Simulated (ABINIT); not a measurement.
## Single-point calculation, with input and output: Ti

System: Ti (1 atom in the cell).
Method: Kohn-Sham DFT of a periodic cell, LDA, JTH PAW LDA v2.0, no spin polarisation (ABINIT 10.8.3).

The structure derives from an entry of the Crystallography Open Database.

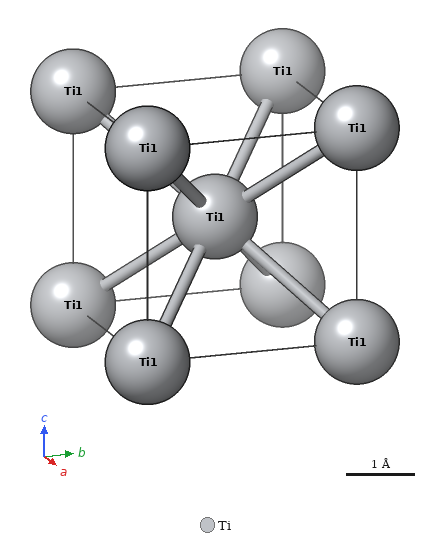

*The structure as given in the input (ball-and-stick view of the cell 2 times as large as that of the calculation, set on its symmetry axes, seen slightly off an axis; atoms are numbered from 1 in the order of the input).*

## Results in brief

- outcome: converged
- space group (tolerance 0.01 Å): Im-3m (229)
- electrons treated: 12
- free energy: −1598.7673 eV
- Fermi energy: 8.258 eV
- gap on the k-point mesh: none (metallic)
- pressure: −36.61 GPa
- largest force (length of the vector): under 0.001 eV/Å
- hardware: 1 thread of Arm Neoverse V1, 24 GiB of memory available, shared host
- wall time: 1.3 s
- peak memory: 0.06 GiB

## Remarks

The k-point mesh may be coarse for a cell of this size, so the results may not be converged.

## Input file
```
# Pseudopotentials
pp_dirpath "./"
pseudos "Ti.LDA_PW-JTH.xml"

# Structure
acell 3*1.0
rprim
    -3.1010405705     3.1010405705     3.1010405705
     3.1010405705    -3.1010405705     3.1010405705
     3.1010405705     3.1010405705    -3.1010405705
ntypat 1
znucl 22
natom 1
typat 1
xred
     0.0000000000     0.0000000000     0.0000000000

# Plane-wave basis
ecut 15.0
pawecutdg 30.0

# k points
kptopt 1
ngkpt 2 2 2
nshiftk 1
shiftk 0.0 0.0 0.0

# Exchange and correlation
ixc 7

# Bands and occupations
nband 10
occopt 3
tsmear 0.05 eV

# SCF cycle
nstep 100
tolvrs 1.0e-9

# Output
iomode 3
prtwf 0
prtden 0
prteig 0
prtebands 0
```

Command:
```bash
abinit run.abi > log 2>&1
```

## Log
```
.Version 10.8.3 of ABINIT
 Symmetries : space group Im -3 m (#229); Bravais cI (body-center cubic)
================================================================================
 Values of the parameters that define the memory need of the present run
     intxc =       0    ionmov =       0      iscf =      17    lmnmax =      18
     lnmax =       6     mgfft =      20  mpssoang =       3    mqgrid =    3001
     natom =       1  nloc_mem =       2    nspden =       1   nspinor =       1
    nsppol =       1      nsym =      48    n1xccc =       1    ntypat =       1
    occopt =       3   xclevel =       1
       mpw =         185          nfft =        8000          nkpt =           3
 PAW method is used; the additional fine FFT grid is defined by:
   mgfftf=        30    nfftf =     27000
================================================================================
================================================================================

--------------------------------------------------------------------------------
------------- Echo of variables that govern the present computation ------------
--------------------------------------------------------------------------------
 -outvars: echo values of preprocessed input variables --------
            acell      1.0000000000E+00  1.0000000000E+00  1.0000000000E+00 Bohr
              amu      4.78800000E+01
             ecut      1.50000000E+01 Hartree
              ixc           7
         kptrlatt        2    0    0      0    2    0      0    0    2
          kptrlen      1.07423196E+01
            natom           1
            nband          10
            ngfft          20      20      20
          ngfftdg          30      30      30
             nkpt           3
            nstep         100
             nsym          48
           ntypat           1
           occopt           3
        pawecutdg      3.00000000E+01 Hartree
           prtden           0
        prtebands           0
           prteig           0
            prtwf           0
            rprim     -3.1010405705E+00  3.1010405705E+00  3.1010405705E+00
                       3.1010405705E+00 -3.1010405705E+00  3.1010405705E+00
                       3.1010405705E+00  3.1010405705E+00 -3.1010405705E+00
          spgroup         229
           tolvrs      1.00000000E-09
           tsmear      1.83746611E-03 Hartree
            typat      1
           useylm           1
            znucl       22.00000

================================================================================

 chkinp: Checking input parameters for consistency.

================================================================================
== DATASET  1 ==================================================================

--- !DatasetInfo
iteration_state: {dtset: 1, }
dimensions: {natom: 1, nkpt: 3, mband: 10, nsppol: 1, nspinor: 1, nspden: 1, mpw: 185, }
cutoff_energies: {ecut:  15.0, pawecutdg:  30.0, }
electrons: {nelect:   1.20000000E+01, charge:   0.00000000E+00, occopt:   3.00000000E+00, tsmear:   1.83746611E-03, }
meta: {optdriver: 0, ionmov: 0, optcell: 0, iscf: 17, paral_kgb: 0, }
...

 Exchange-correlation functional for the present dataset will be:
  LDA: Perdew-Wang 92 LSD fit to Ceperley-Alder data - ixc=7
  J.P.Perdew and Y.Wang, PRB 45, 13244 (1992)

 Real(R)+Recip(G) space primitive vectors, cartesian coordinates (Bohr,Bohr^-1):
 R(1)= -3.1010406  3.1010406  3.1010406  G(1)=  0.0000000  0.1612362  0.1612362
 R(2)=  3.1010406 -3.1010406  3.1010406  G(2)=  0.1612362  0.0000000  0.1612362
 R(3)=  3.1010406  3.1010406 -3.1010406  G(3)=  0.1612362  0.1612362  0.0000000
 Unit cell volume ucvol=  1.1928404E+02 bohr^3
 Angles (23,13,12)=  1.09471221E+02  1.09471221E+02  1.09471221E+02 degrees

 Coarse grid specifications (used for wave-functions):

 getcut: wavevector=  0.0000  0.0000  0.0000  ngfft=  20  20  20
         ecut(hartree)=     15.000   => boxcut(ratio)=   2.14109

 Fine grid specifications (used for densities):

 getcut: wavevector=  0.0000  0.0000  0.0000  ngfft=  30  30  30
         ecut(hartree)=     30.000   => boxcut(ratio)=   2.26531

 getcut : COMMENT -
  Note that boxcut > 2.2 ; recall that boxcut=Gcut(box)/Gcut(sphere) = 2
  is sufficient for exact treatment of convolution.
  Such a large boxcut is a waste : you could raise ecut
  e.g. ecut=   38.487182 Hartrees makes boxcut=2

--- Pseudopotential description ------------------------------------------------
- pspini: atom type   1  psp file is ./Ti.LDA_PW-JTH.xml
 Pseudopotential format is: paw10
 basis_size (lnmax)=  6 (lmn_size= 18), orbitals=   0   0   1   1   2   2
 Spheres core radius: rc_sph= 2.30802695
 Shapefunction is BESSEL type: shapef(r,l)=aa(1,l)*jl(q(1,l)*r)+aa(2,l)*jl(q(2,l)*r)
 Radius for shape functions =  2.01037111
 Compensation charge density is not taken into account in XC energy/potential

   2.98460174E+02                                ecore*ucvol(ha*bohr**3)
--------------------------------------------------------------------------------

================================================================================

--- !BeginCycle
iteration_state: {dtset: 1, }
solver: {iscf: 17, nstep: 100, nline: 4, wfoptalg: 10, }
tolerances: {tolvrs: 1.00E-09, }
...

     iter   Etot(hartree)      deltaE(h)  residm     nres2
 ETOT  1  -57.634913387113    -5.763E+01 4.877E+00 6.844E+00
 ETOT  2  -58.753855954772    -1.119E+00 1.546E-01 6.195E-01
 ETOT  3  -58.754064477225    -2.085E-04 3.168E-03 3.685E-01
 ETOT  4  -58.753974531623     8.995E-05 1.028E-04 1.090E-01
 ETOT  5  -58.753656407578     3.181E-04 1.953E-05 1.352E-02
 ETOT  6  -58.753615263067     4.114E-05 2.291E-06 3.797E-04
 ETOT  7  -58.753614620133     6.429E-07 1.501E-08 1.398E-04
 ETOT  8  -58.753614251220     3.689E-07 2.074E-08 2.297E-06
 ETOT  9  -58.753614250518     7.018E-10 3.010E-10 1.574E-07
 ETOT 10  -58.753614250051     4.670E-10 3.415E-11 2.339E-10

 At SCF step   10       nres2   =  2.34E-10 < tolvrs=  1.00E-09 =>converged.

 Cartesian components of stress tensor (hartree/bohr^3)
  sigma(1 1)=  1.24443942E-03  sigma(3 2)=  0.00000000E+00
  sigma(2 2)=  1.24443942E-03  sigma(3 1)=  0.00000000E+00
  sigma(3 3)=  1.24443942E-03  sigma(2 1)=  0.00000000E+00

--- !ResultsGS
iteration_state: {dtset: 1, }
comment   : Summary of ground state results
lattice_vectors:
- [ -3.1010406,   3.1010406,   3.1010406, ]
- [  3.1010406,  -3.1010406,   3.1010406, ]
- [  3.1010406,   3.1010406,  -3.1010406, ]
lattice_lengths: [   5.37116,    5.37116,    5.37116, ]
lattice_angles: [109.471, 109.471, 109.471, ] # degrees, (23, 13, 12)
lattice_volume:   1.1928404E+02
convergence: {deltae:  4.670E-10, res2:  2.339E-10, residm:  3.415E-11, diffor: null, }
etotal    :  -5.87536143E+01
entropy   :   0.00000000E+00
fermie    :   3.03463010E-01
cartesian_stress_tensor: # hartree/bohr^3
- [  1.24443942E-03,   0.00000000E+00,   0.00000000E+00, ]
- [  0.00000000E+00,   1.24443942E-03,   0.00000000E+00, ]
- [  0.00000000E+00,   0.00000000E+00,   1.24443942E-03, ]
pressure_GPa:  -3.6613E+01
xred      :
- [  0.0000E+00,   0.0000E+00,   0.0000E+00, Ti]
cartesian_forces: # hartree/bohr
- [ -0.00000000E+00,  -0.00000000E+00,  -0.00000000E+00, ]
force_length_stats: {min:   0.00000000E+00, max:   0.00000000E+00, mean:   0.00000000E+00, }
...

 Integrated electronic density in atomic spheres:
 ------------------------------------------------
 Atom  Sphere_radius  Integrated_density
    1        2.30803         10.29414848

================================================================================

 ----iterations are completed or convergence reached----

 Mean square residual over all n,k,spin=   61.759E-13; max=  34.150E-12
 reduced coordinates (array xred) for    1 atoms
       0.000000000000      0.000000000000      0.000000000000
 rms dE/dt=  0.0000E+00; max dE/dt=  0.0000E+00; dE/dt below (all hartree)
    1       0.000000000000      0.000000000000      0.000000000000

 cartesian coordinates (angstrom) at end:
    1      0.00000000000000     0.00000000000000     0.00000000000000

 cartesian forces (hartree/bohr) at end:
    1     -0.00000000000000    -0.00000000000000    -0.00000000000000
 frms,max,avg= 0.0000000E+00 0.0000000E+00   0.000E+00  0.000E+00  0.000E+00 h/b

 cartesian forces (eV/Angstrom) at end:
    1     -0.00000000000000    -0.00000000000000    -0.00000000000000
 frms,max,avg= 0.0000000E+00 0.0000000E+00   0.000E+00  0.000E+00  0.000E+00 e/A
 length scales=  1.000000000000  1.000000000000  1.000000000000 bohr
              =  0.529177210544  0.529177210544  0.529177210544 angstroms
 Fermi (or HOMO) energy (hartree) =   0.30346   Average Vxc (hartree)=  -0.40608
 Eigenvalues (hartree) for nkpt=   3  k points:
 kpt#   1, nband= 10, wtk=  0.12500, kpt=  0.0000  0.0000  0.0000 (reduced coord)
  -1.77408   -0.89965   -0.89965   -0.89965    0.04749    0.31046    0.31046    0.31046
   0.37445    0.37445
      occupation numbers for kpt#   1
   2.00000    2.00000    2.00000    2.00000    2.00000    0.04342    0.04342    0.04342
   0.00000    0.00000
 prteigrs : prtvol=0 or 1, do not print more k-points.

--- !EnergyTerms
iteration_state     : {dtset: 1, }
comment             : Components of total free energy in Hartree
kinetic             :  7.88985704885688E+00
hartree             :  1.18393342059008E+01
xc                  : -3.23433126783734E+00
Ewald energy        : -4.22478846064275E+01
psp_core            :  2.50209648086718E+00
local_psp           : -3.52154266742149E+01
PAW spherical_terms : -2.85924107379892E-01
internal            : -5.87522789202348E+01
'-kT*entropy'       : -1.33666914259377E-03
total_energy        : -5.87536155893774E+01
total_energy_eV     : -1.59876732715044E+03
...

--- !EnergyTermsDC
iteration_state     : {dtset: 1, }
comment             : '"Double-counting" decomposition of free energy'
band_energy         : -8.15728170321232E+00
Ewald energy        : -4.22478846064275E+01
psp_core            :  2.50209648086718E+00
xc_dc               : -1.14384485607928E+01
PAW spherical_terms :  5.89240808656931E-01
internal            : -5.87522775809085E+01
'-kT*entropy'       : -1.33666914259377E-03
total_energy_dc     : -5.87536142500511E+01
total_energy_dc_eV  : -1.59876729070551E+03
...

--- !EnergyTermsWithPAWCore
iteration_state     : {dtset: 1, }
comment             : 'Components of total free energy, including PAW core contributions'
Total energy        : -8.52025696690807E+02
Total energy DC     : -8.52025695351480E+02
Total energy (eV)   : -2.31848003241546E+04
Total energy DC (eV): -2.31848002877097E+04
...

 Cartesian components of stress tensor (hartree/bohr^3)
  sigma(1 1)=  1.24443942E-03  sigma(3 2)=  0.00000000E+00
  sigma(2 2)=  1.24443942E-03  sigma(3 1)=  0.00000000E+00
  sigma(3 3)=  1.24443942E-03  sigma(2 1)=  0.00000000E+00

-Cartesian components of stress tensor (GPa)         [Pressure= -3.6613E+01 GPa]
- sigma(1 1)=  3.66126717E+01  sigma(3 2)=  0.00000000E+00
- sigma(2 2)=  3.66126717E+01  sigma(3 1)=  0.00000000E+00
- sigma(3 3)=  3.66126717E+01  sigma(2 1)=  0.00000000E+00

== END DATASET(S) ==============================================================
================================================================================

 -outvars: echo values of variables after computation  --------
            acell      1.0000000000E+00  1.0000000000E+00  1.0000000000E+00 Bohr
           etotal     -5.8753614250E+01
            fcart     -0.0000000000E+00 -0.0000000000E+00 -0.0000000000E+00
            rprim     -3.1010405705E+00  3.1010405705E+00  3.1010405705E+00
                       3.1010405705E+00 -3.1010405705E+00  3.1010405705E+00
                       3.1010405705E+00  3.1010405705E+00 -3.1010405705E+00
           strten      1.2444394181E-03  1.2444394181E-03  1.2444394181E-03
                       0.0000000000E+00  0.0000000000E+00  0.0000000000E+00
 Calculation completed.
```
